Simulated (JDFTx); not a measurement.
# Energy of NaCl along an even scaling of the cell

System: NaCl (Pm-3m, 2 atoms in the cell).
Method: Kohn-Sham DFT of a periodic cell, r2SCAN, SG15-PBE-1.2, no spin polarisation (JDFTx 1.7.0 (patched build)).

The 5 runs differ only in the geometry, by an even scaling of the cell at fixed fractional positions. The structure derives from a Materials Project entry.

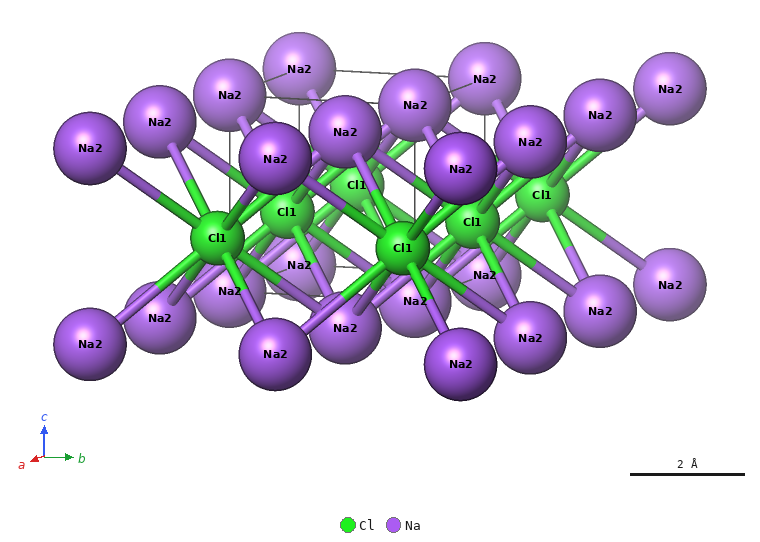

Figure 1. The structure of run 3 (ball-and-stick view of the cell of the calculation, repeated 3 × 2 × 1, seen slightly off an axis; atoms are numbered from 1 in the order of the input). An atom can appear more than once, as a periodic image.

**Input of run 3**
```
lattice \
    6.6181799364     0.0000000000     0.0000000000 \
    0.0000000000     6.6181799364     0.0000000000 \
    0.0000000000     0.0000000000     6.6181799364
coords-type Cartesian
ion Cl     3.3090899682     3.3090899682     3.3090899682 1
ion Na     0.0000000000     0.0000000000     0.0000000000 1

ion-species pseudo/Cl.upf
ion-species pseudo/Na.upf
elec-cutoff 40 320
elec-ex-corr mgga-x-r2scan mgga-c-r2scan
kpoint-folding 6 6 6
elec-smearing Fermi 0.0018374661
elec-n-bands 14
electronic-SCF nIterations 100 energyDiffThreshold 1e-09
electronic-minimize nIterations 30 energyDiffThreshold 1e-7
forces-output-coords Cartesian

dump-name run.$VAR
dump End Ecomponents EigStats BandEigs Kpoints Forces Stress
```

Command:
```bash
jdftx -c 2 -i NaCl.in -o NaCl.out
```

Run 2 differs from it as follows:
```diff
-    6.6181799364     0.0000000000     0.0000000000 \
-    0.0000000000     6.6181799364     0.0000000000 \
-    0.0000000000     0.0000000000     6.6181799364
+    6.5287341076     0.0000000000     0.0000000000 \
+    0.0000000000     6.5287341076     0.0000000000 \
+    0.0000000000     0.0000000000     6.5287341076
-ion Cl     3.3090899682     3.3090899682     3.3090899682 1
+ion Cl     3.2643670538     3.2643670538     3.2643670538 1
```

**Results, with one run withheld**

```tsv
run	volume per atom (Å³)	free energy per atom, from the lowest run given (meV)	pressure (GPa)	gap on the mesh (eV)
1	20.189	1.42	1.04	4.98
2	20.619	?	?	?
3	21.478	0.00	−0.80	4.75
4	21.907	2.52	−1.28	4.68
5	22.337	6.27	−1.71	4.62
```

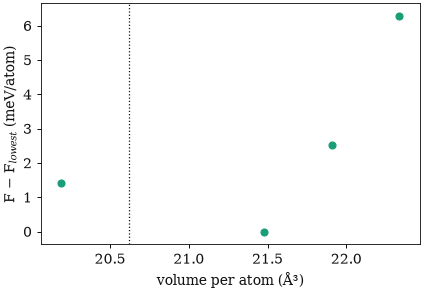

Figure 2. Free energy per atom of the runs given; the dotted line marks run 2.

Fit the runs given and predict run 2.

A quadratic polynomial in V^(−2/3) (the Birch–Murnaghan form), fitted to the 4 runs given, misses them by at most 0.01 meV per atom. With x = V^(−2/3) − 0.12953 Å⁻², it reads F = −0.1072 − 1012.3 x + 2.4296e+05 x² (meV per atom). At run 2 it gives −0.70 meV per atom, and the run itself gives −0.72. The slope of the fit gives a pressure −dF/dV of 0.46 GPa there, and the run prints 0.35 GPa. The two needn't agree exactly: the fit is approximate, and the printed stress is taken on a finite basis. The fit has its minimum at 20.944 Å³ per atom, where V d²F/dV² gives 28.6 GPa: the bulk modulus at this level, since symmetry fixes the shape and the positions. The gap on the mesh goes, without turning, from 4.98 eV in run 1 to 4.62 eV in run 5; run 2 has 4.90 eV. These are gaps of this functional on this mesh, which can miss the band edges; they aren't the measured gap.

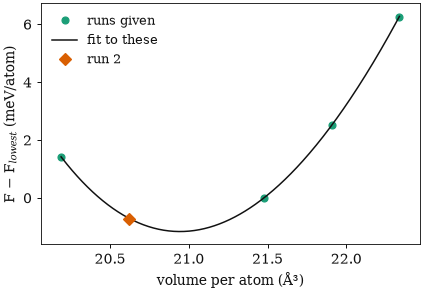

Figure 3. The fit and the withheld run.

**Some lines of the output (run 2)**
```
[...]
unit cell volume = 278.283
     Etot =      -57.8954494778461068
        F =      -57.8954494778461068
	HOMO-LUMO gap: +0.180069
	Optical gap  : +0.199796 at state 0 ( [ +0.000000 +0.000000 +0.000000 ] spin 0 )
```

Notes: Points of doubt noted for this run: metagga forces on grid.

Run times: 5 timed runs behind this (r2SCAN equation of state; inputs of 2 atoms) needed 83 s to 6.7 min of wall time each (median 5.4 min), on 2 threads of Arm Neoverse V1. The hosts were shared, so the times are rough.
